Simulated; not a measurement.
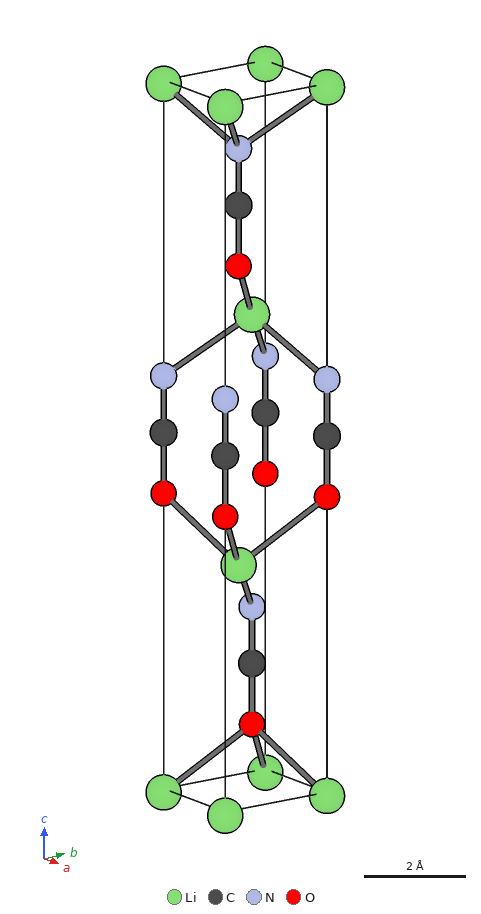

Ball-and-stick representation of a periodic structure, projected slightly off an axis. The lines enclose the conventional unit cell; boundary atoms appear with their images.

Q: Count the atoms and give the formula.

A: LiCNO. The cell holds 3 Li, 3 C, 3 N, 3 O, counting shared atoms by their share.

Q: Lattice type?

A: Rhombohedral (trigonal R) lattice; the crystal system is trigonal.

Q: State the space group and its number.

A: R3m (No. 160), with Li on 3a, C on 3a, N on 3a and O on 3a.

Q: Which atoms are bonded to N?

A: Three Li and one C in a distorted tetrahedral arrangement (about 2.2 Å to Li, 1.1 Å to C).

Q: What kind of network do the bonds form?

A: With all bonds counted the structure is a three-dimensional framework. Leaving out the bonds to Li, what remains is separate CNO groups.

It goes back to a structure listed in the Materials Project. The cell was then strained or its atoms displaced on purpose. The program was used for an electronic-structure calculation on it.

At this level of theory the cell isn't at rest (force components up to 5.3 eV/Å), so its distances can differ from those at equilibrium, the more so the softer the solid.

Cost: the LDA single point behind this (4 atoms in its input) took 5.3 s (wall time) on one thread (processor not recorded). The program was a development build.
